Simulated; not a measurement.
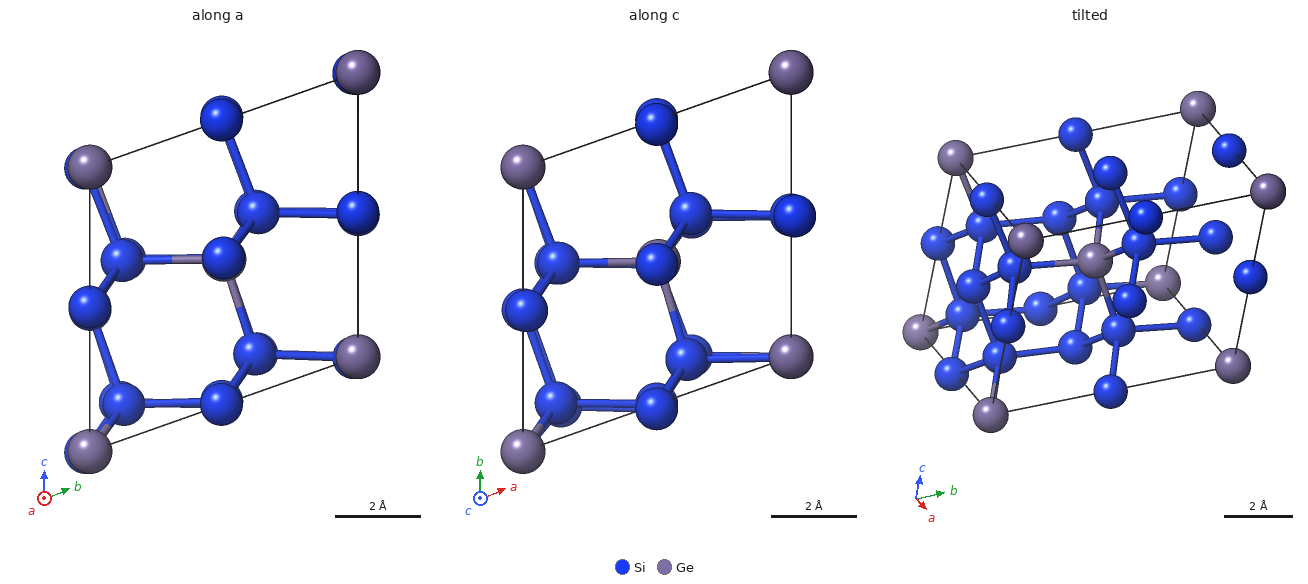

An orthographic ball-and-stick view of the structure, along the a axis, along the c axis and slightly off an axis. The wireframe shows the unit cell.

Connected in the drawing: Ge–Si up to 3.00 Å, Si–Si up to 2.58 Å (cut-off distances).

The composition is Si$_{7}$Ge.

### What lies around Ge?

Four Si in a distorted tetrahedral arrangement at about 2.3 to 2.5 Å.

### Describe the bonded network.

The bonds build a three-dimensional framework.

Origin of the cell: a structure listed in the Materials Project. The cell is a frame of a molecular-dynamics run on it. It was run through an electronic-structure code as a DFT input.

At this level of theory the cell isn't at rest (force components up to 1.1 eV/Å), so its distances can differ from those at equilibrium, the more so the softer the solid.
